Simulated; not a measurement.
Consider AlAs.

```xyz
4
Lattice="3.8745 0.0000 0.0000 -1.9372 3.3554 0.0000 0.0000 0.0000 6.9596" Properties=species:S:1:pos:R:3 pbc="T T T"
Al    0.0000    2.2369    6.8056
Al    1.9373    1.1185    3.3258
As    0.0000    2.2369    2.7707
As    1.9373    1.1185    6.2505
```

Space group P6₃mc; a structure from a database of computed crystals, not necessarily the ambient phase; changed on purpose from its base cell (strained, and its atoms moved where the space group lets them); not relaxed (largest force 1.7 eV/Å); computed pressure about 9 GPa in this cell.

The calculation used an electronic-structure code, DFT PBE, scalar-relativistic, plane waves, PAW.

What will maps of the valence pseudo-density and electron localisation function show?

Al–As (2.30 Å): ρ at the midpoint is about 0.59 e/Å³; the ELF peaks at about 0.90 between the atoms; a covalent bond.

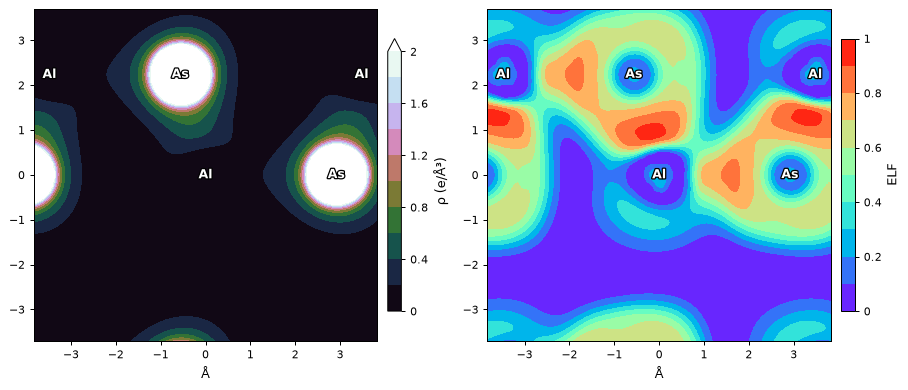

Computed valence pseudo-density and electron localisation function on the (110) plane of the conventional cell, in this order. 

Time and hardware: the PBE single point behind this (4 atoms in its input) took 9.1 s of wall time on one thread (processor not recorded). The command was `dft run input.yaml --threads 1 --pin off --max-ram 1331MiB --backend cpu --events-out ev --progress --plain --runs-dir out`. The program was a development build.
